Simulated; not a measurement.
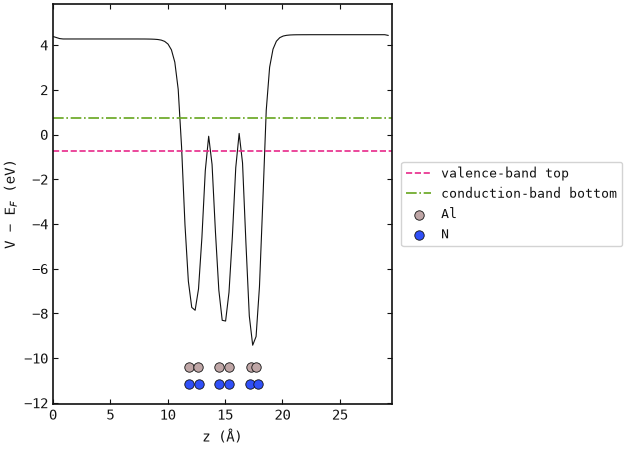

Plane-averaged electrostatic potential energy of an electron across the slab; circles at the bottom mark the heights of the atoms.

This input was run:

```
crystal:
  lattice:
    - [3.2184289305, 0.0, 0.0]
    - [0.0, 5.2430304776, 0.0]
    - [0.0, 0.0, 29.4982727237]
  atoms:
    - { symbol: Al, position: [0.0, 0.1899659197, 0.5419532702] }
    - { symbol: "N", position: [1.0, 0.5538559846, 0.5406267276] }
    - { symbol: "N", position: [0.5, 0.0562018549, 0.5700508357] }
    - { symbol: Al, position: [0.5, 0.6809691958, 0.5692841968] }
    - { symbol: Al, position: [0.5, 0.1792793757, 0.6317524036] }
    - { symbol: "N", position: [0.5, 0.5573244199, 0.6315100811] }
    - { symbol: "N", position: [1.0, 0.0574926127, 0.659329178] }
    - { symbol: Al, position: [1.0, 0.6847919701, 0.6588349442] }
    - { symbol: Al, position: [1.0, 0.1720609095, 0.7236346048] }
    - { symbol: "N", position: [1.0, 0.5504558697, 0.7224936915] }
    - { symbol: "N", position: [0.5, 0.0467946442, 0.7464993211] }
    - { symbol: Al, position: [0.5, 0.7068906104, 0.7407188151] }
basis:
  ecutwfc: 420
kpoints:
  mp_grid: { grid: [8, 5, 1] }
hamiltonian:
  xc: pbe
scf:
  occupations: { method: gaussian, width: 0.05 }
output:
  forces: true
  stress: true
  eigenvalues: true
  write_density: true
  write_potential: true
  elf: true
  volumetric_format: npy
efield:
  axis: 3
  dipole_correction: true
  ramp_width: 0.04
```

Run as:
```bash
dft run input.yaml --threads 4 --pin off --max-ram 10240MiB --backend cpu --events-out ev --progress --plain --runs-dir out
```

### What are the ionisation potential and the electron affinity of the slab?

From the vacuum level at the right face the ionisation potential is 5.19 eV and the electron affinity 3.74 eV; at the left face they are 5.00 and 3.55 eV. The slab's gap, their difference before rounding, is 1.45 eV.

### How thick are slab and vacuum?

The outermost atoms are 6.1 Å apart, which leaves 23.4 Å of vacuum in a cell 29.5 Å high.

The atoms aren't at rest in this cell (largest force 2.6 eV/Å), so the relaxed material can differ.

Run time: the PBE single point behind this (12 atoms in its input) took 10 s of wall time on 4 threads of Intel Xeon at 2.7 GHz, with a peak memory of 0.88 GiB. The host was shared, and the program was a development build.
